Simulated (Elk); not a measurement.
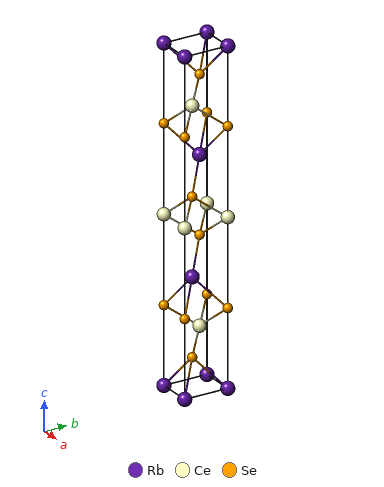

An orthographic ball-and-stick view of the structure, slightly off an axis. The parallelepiped is the conventional unit cell.

The lattice constants are a = 4.39 Å, b = 4.39 Å, c = 23.66 Å, α = 90.00°, β = 90.00°, γ = 120.00°.

Contacts drawn as bonds: Ce–Se up to 3.78 Å, Rb–Se up to 4.34 Å (cut-off distances).

Question: Find the formula by counting the atoms in the cell.

Answer: RbCeSe₂. The cell holds 3 Rb, 3 Ce, 6 Se, counting shared atoms by their share.

Question: Which of the Bravais lattices applies?

Answer: Rhombohedral (trigonal R) lattice; the crystal system is trigonal.

Question: Name the space group.

Answer: R-3m (No. 166), with Rb on 3a, Ce on 3b and Se on 6c.

Question: Which known structure type is this?

Answer: Α-NaFeO₂ type.

Question: Is the bonded network molecular, chain-like, layered or three-dimensional?

Answer: With all bonds counted the structure is a three-dimensional framework. Leaving out the bonds to Rb, what remains is CeSe2 layers parallel to (001).

The cell started as a measured structure from the Crystallography Open Database. Earlier steps of the study may have refined or changed the cell and positions. It was set up as input for a calculation with Elk.

Time and hardware: the Elk run behind this (4 atoms in its input) was stopped at its time limit after 35 min of wall time on one thread (processor not recorded).
